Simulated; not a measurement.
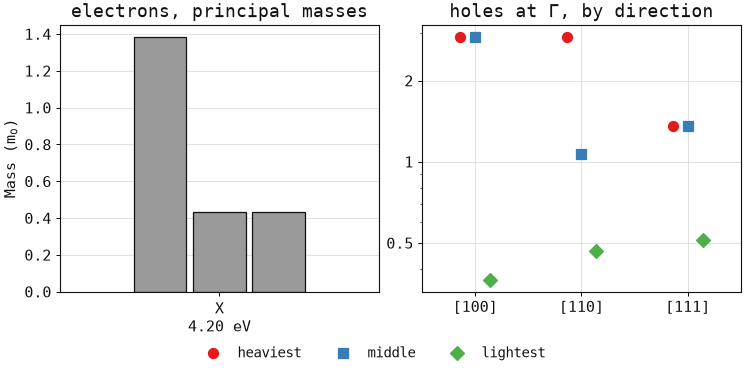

Effective masses at the band extrema of rocksalt CaO, space group Fm-3m, 2 atoms in the primitive cell, in a cell relaxed beforehand (cubic a = 4.795 Å), in units of the free-electron mass, from finite differences of the levels. Left, the three principal masses of each conduction valley, with its energy above the valence top; right, the masses of the bands that meet at the valence top.

Computed with an electronic-structure code: r2SCAN, built-in PAW set, no spin polarisation, no spin-orbit coupling, 8×8×8 k mesh, 500 eV cutoff.

What are the masses of the lowest valley?

It lies at X, 4.20 eV above the valence top, with one mass of 1.38 and two of 0.436. Its 3 equivalent valleys give a density-of-states mass N^(2/3) (m1 m2 m3)^(1/3) = 1.33, and averaged over them a conductivity mass 3/(1/m1 + 1/m2 + 1/m3) = 0.564.

How do the hole masses depend on direction?

Along [100] 2.91, 2.91 and 0.366; along [110] 2.91, 1.07 and 0.467; along [111] 1.35, 1.35 and 0.515.

The PAW data sets were made with another functional. LDA, GGA and most meta-GGA functionals understate gaps. Without spin-orbit coupling the bands that meet at the top aren't the heavy and light holes of experiment. An understated gap makes light masses too light.

Time and hardware: a run of the calculation behind this (2 atoms in its input, 3 SCF iterations) took 1.6 s of wall time on one thread of Intel Xeon 6975P-C (Granite Rapids), with a peak memory of 0.35 GiB. Command: `dft run input.yaml --threads 1 --pin off --max-ram 3072MiB --backend cpu --events-out ev --progress --plain --runs-dir out`. The host was shared with other jobs. The program was a development build.
